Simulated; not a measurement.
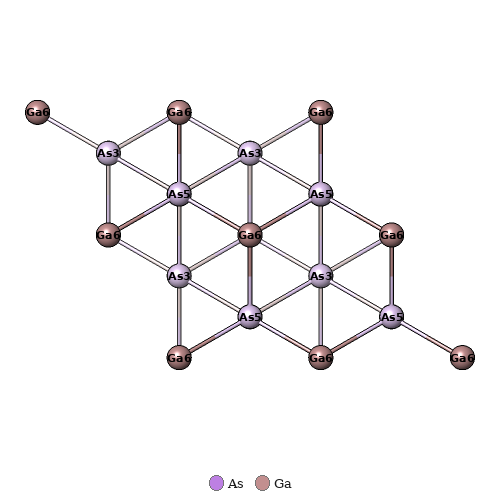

The system is W on a GaAs(111) slab cut from the F-43m phase (6 atoms of substrate and one adsorbate in a 1 × 1 cell); the picture shows it without the atoms that are moved over the map. One W atom a 1 × 1 cell is placed over a mesh of places on the rigid (1 1 1) surface, and only its height is relaxed. Places are given modulo a cell vector. The map is drawn in real space over the plane of the surface. Grid: 4 × 4 points. All energies are given in eV relative to the lowest grid point. The relaxed height changes by up to 0.8 Å between neighbouring points. This mesh misses the points at thirds of the hexagonal cell. With one adsorbate in each 1 × 1 cell, its nearest image is 4.0 Å away, so neighbouring adsorbates interact. Level of theory: DFT PBEsol, scalar-relativistic, plane waves, PAW.

Range: place along a₁ from 0.00 to 0.75; place along a₂ from 0.00 to 0.75.

What landscape does the calculation give?

The lowest grid point is at a bridge site between two Ga atoms, (0/4, 2/4) of the cell vectors. The same energy is found at a bridge site between two Ga atoms, (2/4, 0/4) of the cell vectors; a bridge site between two Ga atoms, (2/4, 2/4) of the cell vectors. The highest grid point, the top site over a surface Ga atom, (0/4, 0/4) of the cell vectors, lies 0.83 eV above the lowest. At the lowest point the adsorbate has 1 As at 2.57 Å and 2 Ga at 2.55 Å as nearest neighbours, at the highest 1 Ga at 2.59 Å. Its relaxed height above the top atom is 1.58 Å at the lowest and 2.59 Å at the highest point.

| place along a₂ ↓, place along a₁ → | 0/4 | 1/4 | 2/4 | 3/4 |
| --- | --- | --- | --- | --- |
| 3/4 | 0.71 | 0.36 | 0.36 | 0.71 |
| 2/4 | 0.00 | 0.36 | 0.00 | 0.05 |
| 1/4 | 0.71 | 0.71 | 0.05 | 0.05 |
| 0/4 | 0.83 | 0.71 | 0.00 | 0.71 |

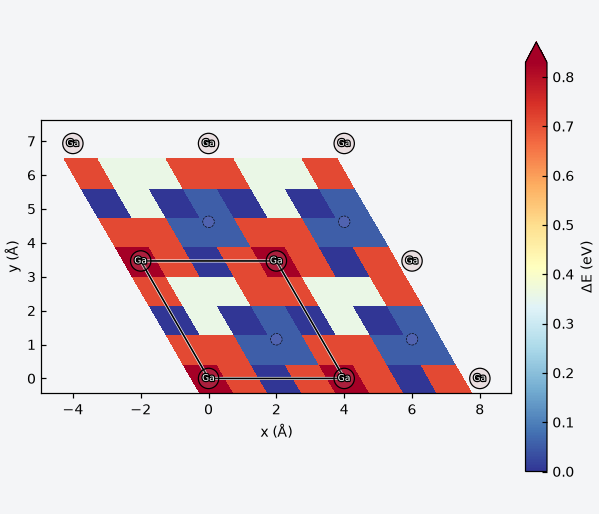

The picture shows one coloured cell a grid point, labelled circles for the atoms of the top layer and small ones for the second layer, the outline of one cell of the 2 × 2 shown, one colour for all values above the top of the scale.
